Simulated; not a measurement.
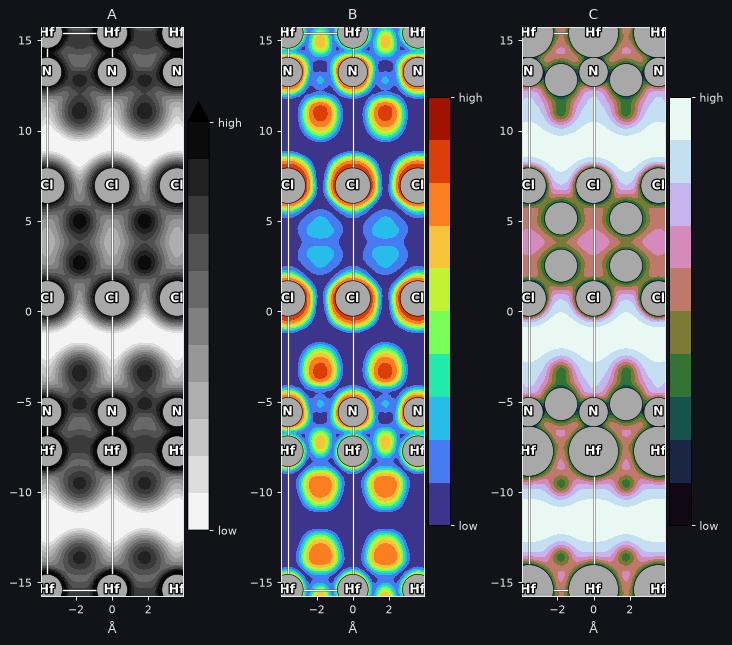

HfNCl: 3 fields on the (010) plane of the conventional cell, with unlabelled colour scales. Grey discs cover the atomic cores.

Space group R-3m; a cell that goes back to a database of computed crystals (as listed there, or changed since), not necessarily the ambient phase; started from the database_166 prototype, which need not be the ambient phase.

All numbers below come from an electronic-structure code, DFT PBE, scalar-relativistic, plane waves, PAW.

### Match the panels to the quantities (electron localisation function, electrostatic potential energy of an electron and valence pseudo-density).

Panel A: valence pseudo-density. Panel B: electron localisation function. Panel C: electrostatic potential energy of an electron (low next to the atoms, rising into the space between them).

Timing: the PBE cell relaxation behind this (6 atoms in its input) took 16 min of wall time on one thread of Arm Neoverse V2, with a peak memory of 0.91 GiB. The host was shared, and the program was a development build.
